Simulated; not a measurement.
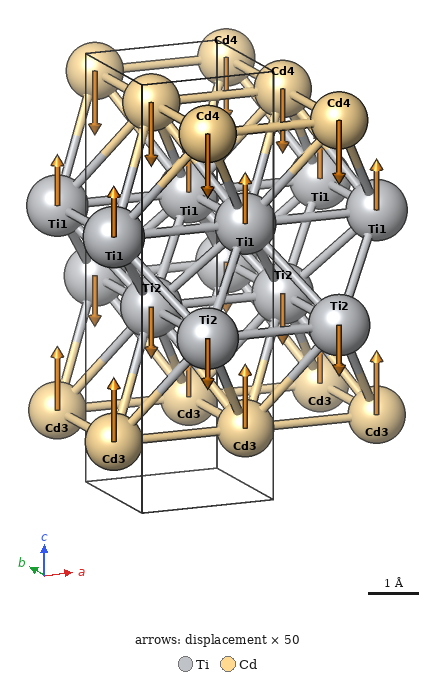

A relaxation of a crystal of TiCd (set up in P4/nmm). The starting structure is drawn; orange arrows show the displacements (the part carried along by the change of the cell is left out), 50 times their true length.

A ball-and-stick model of the cell of the calculation, repeated 2 × 2 × 1 with one cell outlined, seen slightly off an axis.

Theory: DFT LDA, scalar-relativistic, plane waves, PAW. (plane-wave cutoff 420 eV; k-point mesh 14 × 14 × 6; occupations gaussian; smearing width 0.1 eV; no spin polarisation; cell and atoms relaxed; force threshold 0.005 eV/Å; at most 80 steps)

What did the optimiser do to the structure, and how much energy did it gain?

The energy falls by 35.3 meV per atom in 5 accepted moves (6 points after the start). The largest force component goes from 0.23 to 0.00096 eV/Å. The pressure goes from −6.96 to −0.01 GPa. The SCF was repeated once at an unchanged geometry on a basis and grid sized afresh for the cell, which shifted the energy by 0.2 meV per atom at most. The largest moves relative to the cell, 0.027 Å, are those of Cd3 and Cd4. Cd3 goes along +c. By element the largest moves are Cd 0.027 Å, Ti 0.022 Å. The volume changes by −7.4 %, with a = b 2.904 → 2.818 Å (−3.0 %), c 8.954 → 8.806 Å (−1.7 %). Among the contacts that change: Ti1–Cd4 3.118 → 3.012 Å, Ti1–Ti1 2.904 → 2.818 Å, Cd3–Cd3 2.904 → 2.818 Å, Ti1–Ti2 2.821 → 2.785 Å. The space group stays P4/nmm (No. 129).

A run of the LDA cell relaxation behind this (4 atoms in its input) needed 40 s of wall time on one thread of AMD EPYC 9R45 (Zen 5), with a peak memory of 0.65 GiB. Command: `dft run input.yaml --threads 1 --pin off --max-ram 3072MiB --backend cpu --events-out ev --progress --plain --runs-dir out`. The host was shared with other jobs. The program was a development build.
